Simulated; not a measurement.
## ZnO: geometry relaxation

- system: ZnO (4 atoms in the cell)
- method: DFT RPBE, scalar-relativistic, plane waves, PAW, no spin polarisation

The structure derives from an entry of the Crystallography Open Database. It belongs to a series of runs on one base structure; here: volume 12.764 Å³/atom. Figures and captions count atoms from 1; the log counts them from 0 in places.

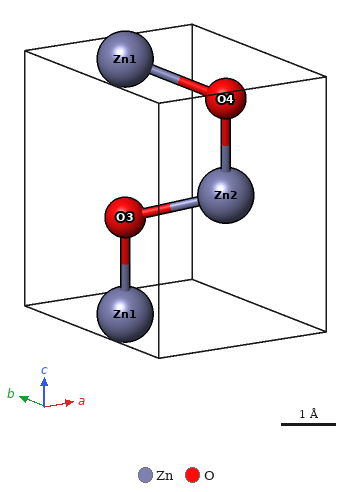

Figure 1. The starting structure (ball-and-stick view of the cell of the calculation, seen at an oblique angle; atoms are numbered from 1 in the order of the input). An atom can appear more than once, as a periodic image. Near neighbours in the periodic cell (some may lie outside the picture): Zn has 4 O at 2.02 to 2.03 Å; O has 4 Zn at 2.02 to 2.03 Å.

Results in brief

| quantity | value |
| --- | --- |
| outcome | converged |
| space group (tolerance 0.01 Å) | P6₃mc (186) |
| electrons treated | 36 |
| free energy | −7788.0120 eV |
| Fermi energy | 6.797 eV |
| gap on the k-point mesh | 0.80 eV |
| pressure | −0.01 GPa |
| final volume | 51.05 Å³ |
| largest force (length of the vector) at the end | 0.006 eV/Å |
| final cell | a = 3.319 Å, b = 3.319 Å, c = 5.352 Å, α = 90.00°, β = 90.00°, γ = 120.00° |
| hardware | 4 threads of Arm Neoverse V2, 24 GiB of memory available, shared host |
| wall time | 2.9 s (CPU time 10 s) |
| peak memory | 0.39 GiB |

Input
```yaml
crystal:
  lattice:
    - [3.3189739864, 0.0, 0.0]
    - [-1.6594869932, 2.8743157867, 0.0]
    - [0.0, 0.0, 5.3517897348]
  atoms:
    - { symbol: Zn, position: [0.3333333333, 0.6666666667, 0.0014489168] }
    - { symbol: Zn, position: [0.6666666667, 0.3333333333, 0.5014489168] }
    - { symbol: O, position: [0.3333333333, 0.6666666667, 0.3806510832] }
    - { symbol: O, position: [0.6666666667, 0.3333333333, 0.8806510832] }
basis:
  ecutwfc: 420
  ecutrho_ratio: 4
kpoints:
  mp_grid: { grid: [8, 8, 6] }
hamiltonian:
  xc: rpbe
scf:
  occupations: { method: gaussian, width: 0.05 }
output:
  forces: true
  stress: true
  eigenvalues: true
relax:
  f_tol: 0.01
  max_steps: 40
  cell: { stress_tol: 0.1, fix: [volume] }
```

Launch command:
```bash
dft run input.yaml --threads 4 --pin off --max-ram 8192MiB --backend cpu --events-out ev --progress --plain --runs-dir out
```

Output
```
Engine: dft, aarch64-unknown-linux-gnu
Pseudopotentials: kind: paw
Pseudopotential: Zn, paw, valence charge 12, recommended cutoff 420 eV (normal), Zn.paw
Pseudopotential: O, paw, valence charge 6, recommended cutoff 420 eV (normal), O.paw
Functional definition: RPBE
  parameter kappa = 0.804
  parameter beta = 0.06672455060314922
  exchange = rpbe_x(kappa = kappa, mu = beta*pi^2/3)
  correlation = pbe_c(beta = beta)
Crystal: 4 atoms, lattice volume = 51.055 Å³
Basis set: ecut = 420 eV, 989 PW (Γ), exchange–correlation on 48×48×72 points (8 copies of the dense FFT grid, shifted against one another)
Bands: 22, of which v1, the nominal top of the filled ones, is band 18 counted from 1 (17 counted from 0)
Symmetry: 12 space group operations
Space group: P63mc (ITA 186), of the structure as read, at distance tolerance 3.7e-5 Å
k-points: 40 of 384 (time reversal used)
Non-local potential: Zn, projectors of the file, l = 0: 2, l = 1: 2, l = 2: 3, l = 3: 1
Non-local potential: O, projectors of the file, l = 0: 2, l = 1: 2, l = 2: 1
PAW form: soft (Blöchl's): semilocal exchange-correlation on the pseudo side does not see the compensation charge
PAW frozen core: Zn, regenerated for the run's functional, and the local potential with it (the file was generated under x = pbe(κ = 0.804, μ = 0.2195149727645171), c = pbe(β = 0.06672455060314922))
PAW frozen core: O, regenerated for the run's functional, and the local potential with it (the file was generated under x = pbe(κ = 0.804, μ = 0.2195149727645171), c = pbe(β = 0.06672455060314922))
PAW one-centre angular grid: Zn, 590 points (default); XC on 64 Gauss nodes
PAW one-centre angular grid: O, 110 points (default); XC on 64 Gauss nodes
Initial density: superposition of atomic densities (neutral atoms: chi_scale 0, normalization atom), corrected by the library's trained network
Initial wavefunctions: pseudopotential atomic-orbital guess
Functional: x = rpbe, c = pbe(β = 0.06672455060314922)
SCF iter   1: F=—  HF=-7788.014801 eV  |F-HF|=—  |Δ(HF+E_count)|=         —  Δρ=6.40e-3  dr2=1.45e-2  ethr=1.77e-3  ⟨swp⟩=6.0  Hψ=3841  notcnv=0
preconditioner: auto → Resta (q_TF=auto, 2.574 Å⁻¹)  ε∞=7.3  [insulator: Δε(μ)=0.859 eV  Ē_g=12.391 eV  σ=0.050 eV  W_gap=1.00  n_scr=22 (ndim 8)  ℏωp=31.2 eV  f_vac=0.047  D(μ)=0.00/eV (n_scr^D=0)  ε∞_Penn≈7.3]
SCF iter   2: F=—  HF=-7788.012123 eV  |F-HF|=—  |Δ(HF+E_count)|=   2.68e-3  Δρ=1.65e-3  dr2=8.38e-4  ethr=4.02e-5  ⟨swp⟩=2.0  Hψ=2000  notcnv=0
SCF iter   3: F=—  HF=-7788.011899 eV  |F-HF|=—  |Δ(HF+E_count)|=   2.24e-4  Δρ=1.36e-3  dr2=5.98e-4  ethr=2.33e-6  ⟨swp⟩=2.0  Hψ=1520  notcnv=0
SCF iter   4: F=—  HF=-7788.011917 eV  |F-HF|=—  |Δ(HF+E_count)|=   1.82e-5  Δρ=5.87e-4  dr2=2.48e-4  ethr=1.66e-6  ⟨swp⟩=2.2  Hψ=1528  notcnv=0
SCF iter   5: F=—  HF=-7788.011885 eV  |F-HF|=—  |Δ(HF+E_count)|=   3.23e-5  Δρ=1.73e-4  dr2=1.98e-5  ethr=6.88e-7  ⟨swp⟩=2.4  Hψ=1241  notcnv=0
SCF iter   6: F=—  HF=-7788.011952 eV  |F-HF|=—  |Δ(HF+E_count)|=   6.76e-5  Δρ=4.19e-5  dr2=7.82e-7  ethr=5.51e-8  ⟨swp⟩=2.0  Hψ=1600  notcnv=0
SCF iter   7: F=—  HF=-7788.011954 eV  |F-HF|=—  |Δ(HF+E_count)|=   1.93e-6  Δρ=1.44e-5  dr2=1.19e-7  ethr=2.17e-9  ⟨swp⟩=2.0  Hψ=1523  notcnv=0
SCF iter   8: F=-7788.011955 eV  HF=-7788.011955 eV  |F-HF|=1.83e-8  |Δ(HF+E_count)|=   4.85e-7  Δρ=3.49e-6  dr2=7.12e-9  ethr=2.78e-10  ⟨swp⟩=5.4  Hψ=3941  notcnv=0
SCF 1 converged in 8 iterations: F = -7788.011955 eV  dr2 = 7.12e-9
  greatest PAW one-centre occupation: 0.987 electrons in one spin orbital (limit 2), on the Zn atom at site 1 (counted from 0), in its partial waves of l = 2
relax step   1: F+E_penalty+E_count = -7788.01195476 eV  Δ(F+E_penalty+E_count) = +0.000e0 eV  max|allowed force component| = 6.280e-3 eV/Å  Δτ_max = 0.0000 Å  P = -0.008 GPa  Ω = 51.055 Å³  fix = [volume]  reactions: volume -0.008 GPa  (8 SCF iters, dr2 threshold 1.00e-7 eV, accepted)
Initial density: handed on by an earlier stage of this run
Initial wavefunctions: pseudopotential atomic-orbital guess (no wavefunctions were taken with the density)
iter 1 solved again at ethr=1.26e-7 eV; its pass at ethr=3.10e-3 eV (dr2=4.54e-5 eV) is discarded
SCF iter   1: F=—  HF=-7788.011916 eV  |F-HF|=—  |Δ(HF+E_count)|=         —  Δρ=9.42e-6  dr2=2.06e-8  ethr=1.26e-7  ⟨swp⟩=3.0  Hψ=6252  notcnv=0
preconditioner: auto → Resta (q_TF=auto, 2.574 Å⁻¹)  ε∞=7.4  [insulator: Δε(μ)=0.800 eV  Ē_g=12.341 eV  σ=0.050 eV  W_gap=1.00  n_scr=22 (ndim 8)  ℏωp=31.2 eV  f_vac=0.050  D(μ)=0.00/eV (n_scr^D=0)  ε∞_Penn≈7.4]
SCF iter   2: F=—  HF=-7788.011955 eV  |F-HF|=—  |Δ(HF+E_count)|=   3.89e-5  Δρ=4.93e-6  dr2=6.99e-9  ethr=5.73e-11  ⟨swp⟩=3.1  Hψ=2145  notcnv=0
SCF iter   3: F=—  HF=-7788.011955 eV  |F-HF|=—  |Δ(HF+E_count)|=   5.15e-9  Δρ=2.96e-6  dr2=2.80e-9  ethr=1.94e-11  ⟨swp⟩=2.6  Hψ=1550  notcnv=0
SCF iter   4: F=—  HF=-7788.011955 eV  |F-HF|=—  |Δ(HF+E_count)|=   9.50e-9  Δρ=1.08e-6  dr2=3.85e-10  ethr=7.78e-12  ⟨swp⟩=2.0  Hψ=1576  notcnv=0
SCF iter   5: F=—  HF=-7788.011955 eV  |F-HF|=—  |Δ(HF+E_count)|=  7.89e-10  Δρ=1.39e-6  dr2=2.50e-10  ethr=1.00e-12  ⟨swp⟩=4.1  Hψ=3252  notcnv=0
SCF iter   6: F=-7788.011955 eV  HF=-7788.011955 eV  |F-HF|=1.91e-11  |Δ(HF+E_count)|=  4.24e-10  Δρ=3.71e-7  dr2=2.07e-11  ethr=1.00e-12  ⟨swp⟩=2.8  Hψ=3486  notcnv=0
SCF 2 converged in 6 iterations: F = -7788.011955 eV  dr2 = 2.07e-11
relax step   2: F+E_penalty+E_count = -7788.01195477 eV  Δ(F+E_penalty+E_count) = -6.334e-9 eV  max|allowed force component| = 6.276e-3 eV/Å  Δτ_max = 0.0000 Å  P = -0.008 GPa  Ω = 51.055 Å³  fix = [volume]  reactions: volume -0.008 GPa  stress off target by 8.09e-2 GPa on what of the cell is left free  SCF on the basis re-selected at this cell (its energy is not comparable with the rows above)  (6 SCF iters)
```

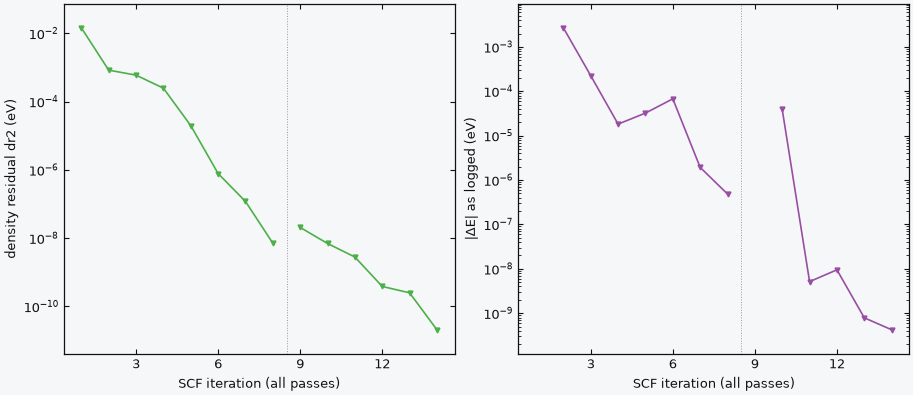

Figure 2. Convergence of the self-consistent field: density residual dr2 and size of the energy change against the SCF iteration. The dotted lines part the SCF passes of the relaxation: geometry steps, rejected trials and re-solves on a re-selected basis. The passes take 8 and 6 iterations.

```
basis re-selected at this cell: Δ(F+E_penalty+E_count) = -6.334e-9 eV, ΔP = -0.000 GPa vs the last step (what re-selecting the basis moved, of the pressure what is left beyond the Pulay correction that the steps carried, after the strain that the cell walked since its last selection, with what the two solves' SCF thresholds leave and, on support functions, any second-order correction that the steps lacked; it is no measure of the basis error at this ecutwfc). This SCF's stress stands 8.09e-2 GPa from its target on what of the cell is left free (relax.cell.stress_tol is 1.00e-1 GPa) and its largest allowed force component is 6.28e-3 eV/Å (relax.f_tol is 1.00e-2 eV/Å): within both
SCF converged after 6 iterations
Free energy (F): -7788.011955 eV
Harris-Foulkes:  -7788.011955 eV  (|F-HF|=1.91e-11)
Internal energy: -7788.011955 eV  (E = F + TS)
E sigma→0 (E₀):  -7788.011955 eV
Fermi energy:    6.797359 eV
--- Per-component energies (eV) ---
  E_band       = 43.337660
  E_kinetic    = 609.087822
  E_local      = -4110.564700  (includes V_loc(G=0)·N_el)
  E_nonlocal   = 1333.955563
  E_hartree    = 1688.867114
  E_xc         = -420.222235
  E_vxc        = -287.465137  (∫ρ·V_xc dr)
  E_paw        = -3994.609649  (= ΣΔE_a)
  E_vpaw       = -879.414257  (= ΣTr[D̂ρ^β])
  E_aug_tail   = 0.003981  (compensation charges beyond the density's cutoff)
  E_ewald      = -2894.340058
  E_core_change = -0.189792  (= ΣΔE_core)
  E_smearing   = -0.000000  (= −TS)
  E_closure    = 0.000000  (closes the sum)
  Σ components = -7788.011955   (vs F -7788.011955, Δ=0.00e0)
--- Forces (eV/Å), atoms counted from 1 ---
  atom   1  Zn    -0.00000000    -0.00000000    -0.00627492
  atom   2  Zn     0.00000000     0.00000000    -0.00627492
  atom   3  O      0.00000000     0.00000000     0.00627610
  atom   4  O      0.00000000    -0.00000000     0.00627610
  max |Σ_I F_I| component: 2.35e-6 eV/Å
--- Stress (GPa, compression-positive) ---
       -0.048690       0.000000       0.000000
        0.000000      -0.048690       0.000000
        0.000000      -0.000000       0.072645
  P = ⅓ Tr σ = -0.0082 GPa (-0.082 kbar)
--- Band table (eV; the first three rows and the last of 40) ---
  k-point 0: bands = ["-11.2263", "-10.6194", "1.0050", "1.0050", "1.0413", "1.1761", "1.1761", "1.3227", "1.9820", "1.9820", "2.1573", "2.1573", "2.4192", "5.6861", "5.6861", "6.3303", "6.3962", "6.3962", "7.1964", "11.4863", "14.4944", "19.0740"]
  k-point 1: bands = ["-11.1874", "-10.6618", "1.0054", "1.0112", "1.0112", "1.1587", "1.1588", "1.1588", "1.9979", "1.9979", "2.1502", "2.1502", "2.7556", "5.7345", "5.7345", "5.7815", "6.3496", "6.3496", "7.8251", "11.2592", "14.7004", "19.0803"]
  k-point 2: bands = ["-11.0799", "-10.7765", "0.9291", "0.9577", "1.0319", "1.0319", "1.1165", "1.1165", "2.0386", "2.0386", "2.1271", "2.1271", "3.4393", "5.0017", "5.8662", "5.8662", "6.2217", "6.2217", "8.7979", "10.6461", "15.3086", "17.6822"]
  k-point 39: bands = ["-10.5109", "-10.5109", "1.0098", "1.0098", "1.2884", "1.2884", "1.6432", "1.6432", "2.0335", "2.0335", "2.3910", "2.3910", "2.8561", "2.8561", "4.0972", "4.0972", "5.2776", "5.2776", "13.5170", "13.5170", "14.6229", "14.6229"]
--- Relaxed structure (1 steps of the walk, 1 accepted, 1 SCFs on fresh bases) ---
  F+E_penalty+E_count = -7788.01195477 eV   max|allowed force component| = 6.276e-3 eV/Å   (the final SCF, on the basis selected at the relaxed cell)
  cell:  # Å, volume = 51.0549 Å³
    - [3.3189739863872356, 0.0, 0.0]
    - [-1.6594869931936178, 2.8743157867110543, 0.0]
    - [0.0, 0.0, 5.3517897348]
  atoms:
    - { symbol: Zn, position: [0.33333333333333337, 0.6666666666666667, 0.0014489167999999998] }
    - { symbol: Zn, position: [0.6666666666666667, 0.33333333333333337, 0.5014489168] }
    - { symbol: O, position: [0.33333333333333337, 0.6666666666666667, 0.38065108319999996] }
    - { symbol: O, position: [0.6666666666666667, 0.33333333333333337, 0.8806510831999999] }
```

Trajectory as extended XYZ (Å, eV, eV/Å), 2 frames, from step=1 to step=2
```
4
Lattice="3.3190 0.0000 0.0000 -1.6595 2.8743 0.0000 0.0000 0.0000 5.3518" Properties=species:S:1:pos:R:3:forces:R:3 step=1 energy=-7788.01195 pressure_GPa=-0.01
Zn    0.0000    1.9162    0.0078    0.0000   0.0000  -0.0063
Zn    1.6595    0.9581    2.6836    0.0000   0.0000  -0.0063
O     0.0000    1.9162    2.0372    0.0000   0.0000   0.0063
O     1.6595    0.9581    4.7131    0.0000   0.0000   0.0063
4
Lattice="3.3190 0.0000 0.0000 -1.6595 2.8743 0.0000 0.0000 0.0000 5.3518" Properties=species:S:1:pos:R:3:forces:R:3 step=2 energy=-7788.01195 pressure_GPa=-0.01
Zn    0.0000    1.9162    0.0078    0.0000   0.0000  -0.0063
Zn    1.6595    0.9581    2.6836    0.0000   0.0000  -0.0063
O     0.0000    1.9162    2.0372    0.0000   0.0000   0.0063
O     1.6595    0.9581    4.7131    0.0000   0.0000   0.0063
```

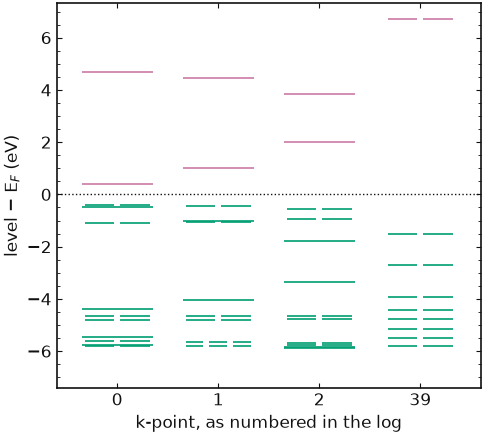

Figure 3. Kohn–Sham levels near the Fermi level (dotted) at the few k-points that the log prints; levels within 0.02 eV of each other stand side by side. Among these points the highest filled and lowest empty levels are 0.80 eV apart, which is the gap on the mesh.
